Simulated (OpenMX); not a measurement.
## Energy of Ba2N along an even scaling of the cell

System: Ba2N (R-3m, 3 atoms in the cell).
Method: Kohn-Sham DFT of a periodic cell, PBE, OpenMX 2013 PBE set, no spin polarisation (OpenMX 3.8.5).

The 7 runs differ only in the geometry, by an even scaling of the cell at fixed fractional positions. The structure derives from an entry of the Crystallography Open Database.

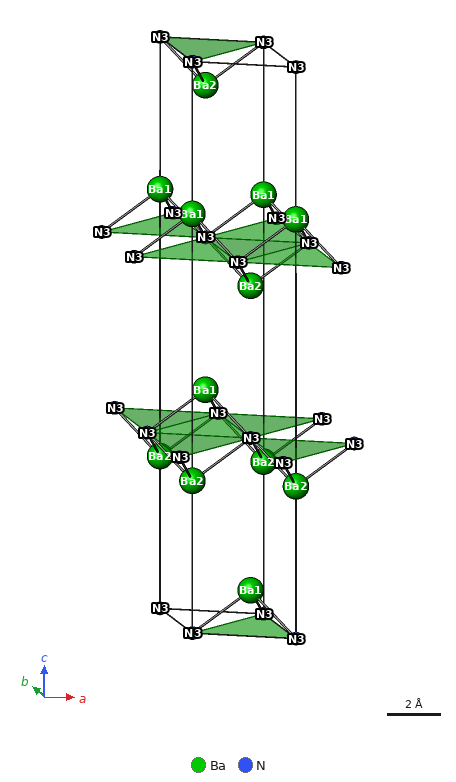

Figure 1. The structure of run 4 (polyhedral view of the cell 3 times as large as that of the calculation, set on its symmetry axes, seen slightly off an axis; polyhedra are completed across the faces of the cell; atoms are numbered from 1 in the order of the input). An atom can appear more than once, as a periodic image.

### Input of run 4
```
System.CurrrentDirectory             ./
System.Name                          Ba2N
DATA.PATH                            ./DFT_DATA13
level.of.stdout                      1
level.of.fileout                     1
Species.Number                       2
<Definition.of.Atomic.Species
  Ba  Ba10.0-s3p2d2          Ba_PBE13
  N   N6.0-s2p2d1            N_PBE13
Definition.of.Atomic.Species>

Atoms.Number                         3
Atoms.SpeciesAndCoordinates.Unit     FRAC
<Atoms.SpeciesAndCoordinates
    1  Ba    0.7335300000    0.7335300000    0.7335300000   5.000  5.000
    2  Ba    0.2664700000    0.2664700000    0.2664700000   5.000  5.000
    3  N     0.0000000000    0.0000000000    0.0000000000   2.500  2.500
Atoms.SpeciesAndCoordinates>

Atoms.UnitVectors.Unit               Ang
<Atoms.UnitVectors
     2.0145000000    1.1630721173    7.4750000000
    -2.0145000000    1.1630721173    7.4750000000
     0.0000000000   -2.3261442346    7.4750000000
Atoms.UnitVectors>

scf.XcType                           GGA-PBE
scf.SpinPolarization                 off
scf.ElectronicTemperature            580.226
scf.energycutoff                     400.0
scf.maxIter                          100
scf.EigenvalueSolver                 band
scf.Kgrid                            9 9 9
scf.Mixing.Type                      rmm-diisk
scf.Init.Mixing.Weight               0.05
scf.Min.Mixing.Weight                0.001
scf.Max.Mixing.Weight                0.3
scf.Mixing.History                   25
scf.Mixing.StartPulay                8
scf.criterion                        1.0e-8
scf.stress.tensor                    on
MD.Type                              nomd
```

Command:
```bash
openmx Ba2N.dat -nt 1 > Ba2N.std
```

Run 2 has the same physical settings and fractional positions; its lattice vectors (Å) are:
```
   1.987274    1.147353    7.373974
  -1.987274    1.147353    7.373974
   0.000000   -2.294706    7.373974
```

### Results, with one run withheld

| run | volume per atom (Å³) | free energy per atom, from the lowest run given (meV) |
| --- | --- | --- |
| 1 | 32.926 | 40.31 |
| 2 | 33.627 | ? |
| 3 | 34.327 | 14.65 |
| 4 | 35.028 | 6.88 |
| 5 | 35.729 | 2.08 |
| 6 | 36.429 | 0.00 |
| 7 | 37.130 | 0.34 |

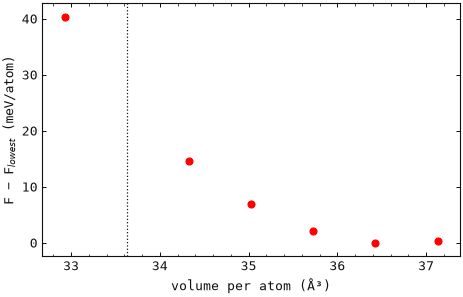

Figure 2. Free energy per atom of the runs given; the dotted line marks run 2.

Estimate the energy of run 2 from the others.

A cubic polynomial in V^(−2/3) (the Birch–Murnaghan form), fitted to the 6 runs given, misses them by at most 0.01 meV per atom. With x = V^(−2/3) − 0.09308 Å⁻², it reads F = 5.3314 + 4415.6 x + 8.8875e+05 x² − 41079 x³ (meV per atom). At run 2 it gives 25.67 meV per atom, and the run itself gives 25.70. The fit has its minimum at 36.672 Å³ per atom, where V d²F/dV² gives 28.3 GPa. Cell shape and fractional positions are held, so this is the stiffness under even scaling; the relaxed bulk modulus wasn't computed and can be far lower in a crystal of layers, chains or molecules like this one.

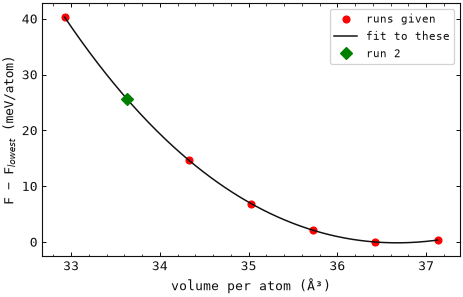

Figure 3. The fit and the withheld run.

### Some lines of the output (run 2)
```
[...]
  Cell_Volume =    680.775791603969 (Bohr^3)
        Total energy (Hartree) at MD = 1
   kloop=0
   kloop=1
   kloop=364
```

Notes: The cell holds an odd number of electrons but the run has no spin polarisation. With a small basis of atomic orbitals these values can differ much from converged plane-wave results.

Run times: 7 timed runs behind this (PBE single point; inputs of 3 atoms) needed 2.2 to 2.7 min of wall time each (median 2.5 min), on one thread of Arm Neoverse V1. The hosts were shared with other jobs.
